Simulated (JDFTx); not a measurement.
**GaP: geometry relaxation (part 1 of 2)**

GaP (P6₃mc, 4 atoms in the cell), computed with Kohn-Sham DFT of a periodic cell, RPBE, PseudoDojo-SR-PBE-0.5-standard, no spin polarisation (JDFTx 1.7.0 (patched build)).

The structure derives from a Materials Project entry.

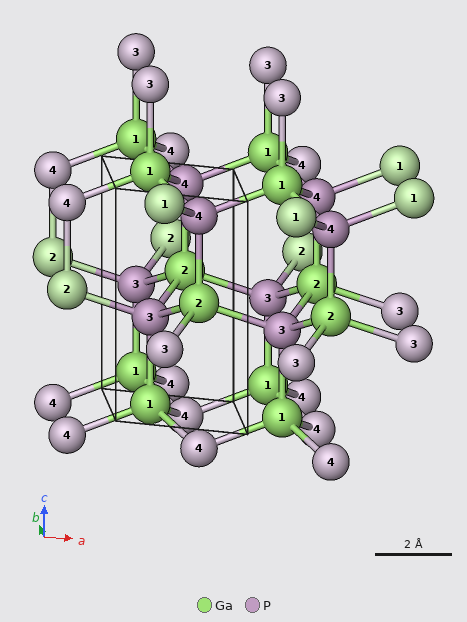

The starting structure (ball-and-stick view of the cell of the calculation, repeated 2 × 2 × 1, seen at an oblique angle; neighbours outside the cell are drawn fainter; atoms are numbered from 1 in the order of the input).

Input file:
```
lattice \
    7.2597965397    -3.6298982698     0.0000000000 \
    0.0000000000     6.2871682298     0.0000000000 \
    0.0000000000     0.0000000000    11.9675084254
coords-type Cartesian
ion Ga    -0.0000000004     4.1914454867     0.0006521095 1
ion Ga     3.6298982702     2.0957227430     5.9844063222 1
ion P     -0.0000000004     4.1914454867     4.4751960416 1
ion P      3.6298982702     2.0957227430    10.4589502542 1

ion-species pseudo/Ga.upf
ion-species pseudo/P.upf
elec-cutoff 40 320
elec-ex-corr gga-x-rpbe gga-c-pbe
kpoint-folding 6 6 3
elec-smearing Fermi 0.0018374661
elec-n-bands 25
electronic-SCF nIterations 100 energyDiffThreshold 1e-09
electronic-minimize nIterations 30 energyDiffThreshold 1e-7
forces-output-coords Cartesian
lattice-minimize nIterations 40 energyDiffThreshold 1e-6

dump-name run.$VAR
dump End Ecomponents EigStats BandEigs Kpoints Forces Stress ElecDensity Dtot KEdensity
```

Run as:
```bash
jdftx -c 1 -i GaP.in -o GaP.out
```

The program's output:
```
*************** JDFTx 1.7.0 (patched build) ***************

Input parsed successfully to the following command list (including defaults):
[... the input with its defaults ...]

---------- Setting up symmetries ----------

Found 24 point-group symmetries of the bravais lattice
Found 12 space-group symmetries with basis
Applied RMS atom displacement 4.41745e-10 bohrs to make symmetries exact.

---------- Initializing the Grid ----------
R =
[       7.2598      -3.6299            0  ]
[            0      6.28717            0  ]
[            0            0      11.9675  ]
unit cell volume = 546.24
G =
[   0.865477   0.499683         -0  ]
[          0   0.999366          0  ]
[          0         -0    0.52502  ]
Minimum fftbox size, Smin = [  60  60  100  ]
Chosen fftbox size, S = [  60  60  100  ]

---------- Initializing tighter grid for wavefunction operations ----------
R =
[       7.2598      -3.6299            0  ]
[            0      6.28717            0  ]
[            0            0      11.9675  ]
unit cell volume = 546.24
G =
[   0.865477   0.499683         -0  ]
[          0   0.999366          0  ]
[          0         -0    0.52502  ]
Minimum fftbox size, Smin = [  44  44  72  ]
Chosen fftbox size, S = [  48  48  72  ]

---------- Exchange Correlation functional ----------
Initialized LibXC exchange functional 'Hammer, Hansen, and Norskov'
Initialized LibXC correlation functional 'Perdew, Burke & Ernzerhof'

---------- Setting up pseudopotentials ----------
Width of ionic core gaussian charges (only for fluid interactions / plotting) set to 0

Reading pseudopotential file 'pseudo/Ga.upf':
  'Ga' pseudopotential, 'PBE' functional
  Generated using ONCVPSP code by D. R. Hamann
  13 valence electrons, 3 orbitals, 6 projectors, 1001 radial grid points, with lMax = 2
    3D    l: 2   occupation: 10.0   eigenvalue: -0.703915
    4S    l: 0   occupation:  2.0   eigenvalue: -0.328859
    4P    l: 1   occupation:  1.0   eigenvalue: -0.094784
  Core radius for overlap checks: 1.84 bohrs.

Reading pseudopotential file 'pseudo/P.upf':
  'P' pseudopotential, 'PBE' functional
  Generated using ONCVPSP code by D. R. Hamann
  5 valence electrons, 2 orbitals, 6 projectors, 1001 radial grid points, with lMax = 2
    3S    l: 0   occupation:  2.0   eigenvalue: -0.513364
    3P    l: 1   occupation:  3.0   eigenvalue: -0.202372
  Core radius for overlap checks: 1.66 bohrs.

Initialized 2 species with 4 total atoms.

Folded 1 k-points by 6x6x3 to 108 k-points.

---------- Setting up k-points, bands, fillings ----------
Adding inversion symmetry to k-mesh for non-inversion-symmetric unit cell.
Reduced to 14 k-points under symmetry.
Computing the number of bands and number of electrons
Calculating initial fillings.
nElectrons:  36.000000   nBands: 25   nStates: 14

----- Setting up reduced wavefunction bases (one per k-point) -----
average nbasis = 6597.954 , ideal nbasis = 6600.354

---------- Setting up ewald sum ----------
Optimum gaussian width for ewald sums = 2.588379 bohr.
Real space sum over 1089 unit cells with max indices [  5  5  4  ]
Reciprocal space sum over 2873 terms with max indices [  6  6  8  ]

---------- Allocating electronic variables ----------
Initializing wave functions:  linear combination of atomic orbitals
Ga pseudo-atom occupations:   s ( 2 )  p ( 1 )  d ( 10 )
P pseudo-atom occupations:   s ( 2 )  p ( 3 )
	FillingsUpdate:  mu: +0.341197120  nElectrons: 36.000000
LCAOMinimize: Iter:   0  F: -147.3854470581610769  |grad|_K:  2.753e-03  alpha:  1.000e+00
	FillingsUpdate:  mu: +0.327658084  nElectrons: 36.000000
LCAOMinimize: Iter:   1  F: -147.4058655102954560  |grad|_K:  5.813e-05  alpha:  5.096e-01  linmin: -2.190e-01  cgtest:  7.585e-01
LCAOMinimize: Encountered beta<0, resetting CG.
[... 5 lines of inner loops ...]
LCAOMinimize: Iter:   4  F: -147.4058776776347202  |grad|_K:  1.154e-07  alpha:  9.091e-01  linmin: -1.560e-04  cgtest: -1.066e-02
	FillingsUpdate:  mu: +0.327559685  nElectrons: 36.000000
LCAOMinimize: Iter:   5  F: -147.4058776776824118  |grad|_K:  2.625e-08  alpha:  7.023e-01  linmin: -3.741e-03  cgtest:  2.106e-02
LCAOMinimize: Converged (|Delta F|<1.000000e-06 for 2 iters).

--------- Lattice Minimization ---------

-------- Electronic minimization -----------
Will mix electronic density at each iteration.
	FillingsUpdate:  mu: +0.327559685  nElectrons: 36.000000
	FillingsUpdate:  mu: +0.307729228  nElectrons: 36.000000
SCF: Cycle:  0   F: -147.503187952047398   dF: -9.731e-02   |Residual|: 7.292e-02   |deigs|: 3.963e-02
	FillingsUpdate:  mu: +0.308321266  nElectrons: 36.000000
SCF: Cycle:  1   F: -147.506439733823953   dF: -3.252e-03   |Residual|: 4.341e-02   |deigs|: 8.119e-03
	FillingsUpdate:  mu: +0.312608179  nElectrons: 36.000000
SCF: Cycle:  2   F: -147.506969427775090   dF: -5.297e-04   |Residual|: 7.281e-03   |deigs|: 9.086e-03
	FillingsUpdate:  mu: +0.312805428  nElectrons: 36.000000
SCF: Cycle:  3   F: -147.507027748106481   dF: -5.832e-05   |Residual|: 3.882e-03   |deigs|: 1.346e-03
	FillingsUpdate:  mu: +0.313692471  nElectrons: 36.000000
SCF: Cycle:  4   F: -147.507048226525484   dF: -2.048e-05   |Residual|: 1.631e-03   |deigs|: 7.082e-04
	FillingsUpdate:  mu: +0.313636174  nElectrons: 36.000000
SCF: Cycle:  5   F: -147.507050264618670   dF: -2.038e-06   |Residual|: 9.025e-04   |deigs|: 1.486e-04
	FillingsUpdate:  mu: +0.313740768  nElectrons: 36.000000
SCF: Cycle:  6   F: -147.507052317643371   dF: -2.053e-06   |Residual|: 2.136e-04   |deigs|: 2.299e-04
	FillingsUpdate:  mu: +0.313752584  nElectrons: 36.000000
SCF: Cycle:  7   F: -147.507052477131737   dF: -1.595e-07   |Residual|: 1.230e-04   |deigs|: 1.014e-04
	FillingsUpdate:  mu: +0.313762037  nElectrons: 36.000000
SCF: Cycle:  8   F: -147.507052553592530   dF: -7.646e-08   |Residual|: 4.901e-05   |deigs|: 6.464e-05
	FillingsUpdate:  mu: +0.313763646  nElectrons: 36.000000
SCF: Cycle:  9   F: -147.507052575286309   dF: -2.169e-08   |Residual|: 1.744e-05   |deigs|: 5.065e-05
	FillingsUpdate:  mu: +0.313762753  nElectrons: 36.000000
SCF: Cycle: 10   F: -147.507052585137700   dF: -9.851e-09   |Residual|: 1.180e-05   |deigs|: 7.528e-05
	FillingsUpdate:  mu: +0.313762007  nElectrons: 36.000000
SCF: Cycle: 11   F: -147.507052588756409   dF: -3.619e-09   |Residual|: 8.766e-06   |deigs|: 3.938e-05
	FillingsUpdate:  mu: +0.313762006  nElectrons: 36.000000
SCF: Cycle: 12   F: -147.507052590507186   dF: -1.751e-09   |Residual|: 2.719e-06   |deigs|: 4.210e-05
	FillingsUpdate:  mu: +0.313761834  nElectrons: 36.000000
SCF: Cycle: 13   F: -147.507052591167337   dF: -6.602e-10   |Residual|: 1.646e-06   |deigs|: 4.064e-05
	FillingsUpdate:  mu: +0.313761760  nElectrons: 36.000000
SCF: Cycle: 14   F: -147.507052591555379   dF: -3.880e-10   |Residual|: 5.632e-07   |deigs|: 4.508e-05
SCF: Converged (|Delta E|<1.000000e-09 for 2 iters).

Setting wave functions to eigenvectors of Hamiltonian
# Lattice vectors:
R =
[       7.2598      -3.6299            0  ]
[            0      6.28717            0  ]
[            0            0      11.9675  ]
unit cell volume = 546.24

# Strain tensor in Cartesian coordinates:
[            0            0            0  ]
[            0            0            0  ]
[            0            0            0  ]

# Stress tensor in Cartesian coordinates [Eh/a0^3]:
[ -0.000162721            0            0  ]
[            0 -0.000162721            0  ]
[            0            0 -0.000158079  ]

# Ionic positions in cartesian coordinates:
ion Ga  -0.000000000016666   4.191445486483333   0.000652109500000 1
ion Ga   3.629898269816667   2.095722743216667   5.984406322200000 1
ion P  -0.000000000016666   4.191445486483333   4.475196041549999 1
ion P   3.629898269816667   2.095722743216667  10.458950254250000 1

# Forces in Cartesian coordinates:
force Ga   0.000000000000000  -0.000000000000000   0.000146299957971 1
force Ga   0.000000000000000   0.000000000000000   0.000146299957971 1
force P   0.000000000000000  -0.000000000000000  -0.000152791929580 1
force P  -0.000000000000000  -0.000000000000000  -0.000152791929580 1

# Energy components:
   Eewald =      -96.3911332702946595
       EH =       52.4211718707757441
     Eloc =     -133.0392311180272600
      Enl =      -74.7073429503328867
      Exc =      -46.2109642401976188
 Exc_core =       19.4812155832046159
       KE =      130.9392315339916308
-------------------------------------
     Etot =     -147.5070525908803916
       TS =        0.0000000006750008
-------------------------------------
        F =     -147.5070525915553787

LatticeMinimize: Iter:   0  F: -147.507052591555379  |grad|_K:  1.866e-02

#--- Lowdin population analysis ---
# oxidation-state Ga +0.169 +0.169
# oxidation-state P -0.122 -0.122

-------- Electronic minimization -----------
Will mix electronic density at each iteration.
	FillingsUpdate:  mu: +0.313761760  nElectrons: 36.000000
	FillingsUpdate:  mu: +0.311632728  nElectrons: 36.000000
SCF: Cycle:  0   F: -147.507387154039861   dF: -3.817e-05   |Residual|: 7.852e-04   |deigs|: 1.606e-04
	FillingsUpdate:  mu: +0.311670058  nElectrons: 36.000000
SCF: Cycle:  1   F: -147.507387518497922   dF: -3.645e-07   |Residual|: 3.399e-04   |deigs|: 1.750e-04
	FillingsUpdate:  mu: +0.311705305  nElectrons: 36.000000
SCF: Cycle:  2   F: -147.507387645932027   dF: -1.274e-07   |Residual|: 1.612e-04   |deigs|: 1.288e-04
	FillingsUpdate:  mu: +0.311705837  nElectrons: 36.000000
SCF: Cycle:  3   F: -147.507387663097404   dF: -1.717e-08   |Residual|: 1.151e-04   |deigs|: 3.015e-05
	FillingsUpdate:  mu: +0.311714200  nElectrons: 36.000000
SCF: Cycle:  4   F: -147.507387665007315   dF: -1.910e-09   |Residual|: 9.273e-05   |deigs|: 3.244e-05
	FillingsUpdate:  mu: +0.311717502  nElectrons: 36.000000
SCF: Cycle:  5   F: -147.507387667967464   dF: -2.960e-09   |Residual|: 3.556e-05   |deigs|: 3.030e-05
	FillingsUpdate:  mu: +0.311718007  nElectrons: 36.000000
SCF: Cycle:  6   F: -147.507387668992465   dF: -1.025e-09   |Residual|: 1.412e-05   |deigs|: 2.646e-05
	FillingsUpdate:  mu: +0.311718751  nElectrons: 36.000000
SCF: Cycle:  7   F: -147.507387669278756   dF: -2.863e-10   |Residual|: 4.171e-06   |deigs|: 2.251e-05
	FillingsUpdate:  mu: +0.311719054  nElectrons: 36.000000
SCF: Cycle:  8   F: -147.507387669326761   dF: -4.800e-11   |Residual|: 4.164e-06   |deigs|: 2.178e-05
SCF: Converged (|Delta E|<1.000000e-09 for 2 iters).

Setting wave functions to eigenvectors of Hamiltonian
LatticeMinimize: 	Wolfe criterion not satisfied: alpha: 1  (E-E0)/|gdotd0|: -0.962499  gdotd/gdotd0: 0.926799 (taking cubic step)

-------- Electronic minimization -----------
Will mix electronic density at each iteration.
	FillingsUpdate:  mu: +0.311719054  nElectrons: 36.000000
	FillingsUpdate:  mu: +0.307464362  nElectrons: 36.000000
SCF: Cycle:  0   F: -147.507979458077443   dF: -1.511e-04   |Residual|: 1.562e-03   |deigs|: 8.645e-05
	FillingsUpdate:  mu: +0.307537574  nElectrons: 36.000000
SCF: Cycle:  1   F: -147.507980718246046   dF: -1.260e-06   |Residual|: 6.811e-04   |deigs|: 3.067e-04
	FillingsUpdate:  mu: +0.307609531  nElectrons: 36.000000
SCF: Cycle:  2   F: -147.507981220150299   dF: -5.019e-07   |Residual|: 3.264e-04   |deigs|: 2.485e-04
	FillingsUpdate:  mu: +0.307610498  nElectrons: 36.000000
SCF: Cycle:  3   F: -147.507981288497888   dF: -6.835e-08   |Residual|: 2.147e-04   |deigs|: 3.474e-05
	FillingsUpdate:  mu: +0.307628652  nElectrons: 36.000000
SCF: Cycle:  4   F: -147.507981293821956   dF: -5.324e-09   |Residual|: 2.037e-04   |deigs|: 4.803e-05
	FillingsUpdate:  mu: +0.307634191  nElectrons: 36.000000
SCF: Cycle:  5   F: -147.507981307470629   dF: -1.365e-08   |Residual|: 6.556e-05   |deigs|: 4.164e-05
	FillingsUpdate:  mu: +0.307635080  nElectrons: 36.000000
SCF: Cycle:  6   F: -147.507981311660501   dF: -4.190e-09   |Residual|: 3.561e-05   |deigs|: 1.606e-05
	FillingsUpdate:  mu: +0.307636682  nElectrons: 36.000000
SCF: Cycle:  7   F: -147.507981312895822   dF: -1.235e-09   |Residual|: 1.453e-05   |deigs|: 7.252e-06
	FillingsUpdate:  mu: +0.307637542  nElectrons: 36.000000
SCF: Cycle:  8   F: -147.507981313128283   dF: -2.325e-10   |Residual|: 5.979e-06   |deigs|: 6.336e-06
	FillingsUpdate:  mu: +0.307637337  nElectrons: 36.000000
SCF: Cycle:  9   F: -147.507981313211701   dF: -8.342e-11   |Residual|: 2.051e-06   |deigs|: 6.498e-06
SCF: Converged (|Delta E|<1.000000e-09 for 2 iters).

Setting wave functions to eigenvectors of Hamiltonian
# Lattice vectors:
R =
[      7.28879      -3.6444            0  ]
[  2.30799e-13      6.31228            0  ]
[            0            0      12.0139  ]
unit cell volume = 552.748

# Strain tensor in Cartesian coordinates:
[   0.00399402  3.18596e-14            0  ]
[  3.17914e-14   0.00399402            0  ]
[            0            0      0.00388  ]

# Stress tensor in Cartesian coordinates [Eh/a0^3]:
[ -0.000125611            0            0  ]
[            0 -0.000125611            0  ]
[            0            0 -0.000122285  ]

# Ionic positions in cartesian coordinates:
ion Ga  -0.000000000016600   4.208186215716312   0.001104630735959 1
ion Ga   3.644396166609625   2.104093107833172   6.008075788292578 1
ion P  -0.000000000016600   4.208186215716312   4.492109795066599 1
ion P   3.644396166609625   2.104093107833172  10.499080952623219 1

# Forces in Cartesian coordinates:
force Ga   0.000000000000000   0.000000000000000  -0.000032907834854 1
force Ga  -0.000000000000000   0.000000000000000  -0.000032907834854 1
force P  -0.000000000000000  -0.000000000000000   0.000036697383136 1
force P   0.000000000000000   0.000000000000000   0.000036697383136 1

# Energy components:
   Eewald =      -96.0114321929297176
       EH =       52.6299523537380267
     Eloc =     -133.6097982327997329
      Enl =      -74.7244384778366140
      Exc =      -46.1998310290953498
 Exc_core =       19.4812156511602694
       KE =      130.9263506153790217
-------------------------------------
     Etot =     -147.5079813123840609
       TS =        0.0000000008276446
-------------------------------------
        F =     -147.5079813132117010

LatticeMinimize: Iter:   1  F: -147.507981313211701  |grad|_K:  1.458e-02  alpha:  3.000e+00  linmin: -9.914e-01

#--- Lowdin population analysis ---
# oxidation-state Ga +0.170 +0.170
# oxidation-state P -0.123 -0.123
```
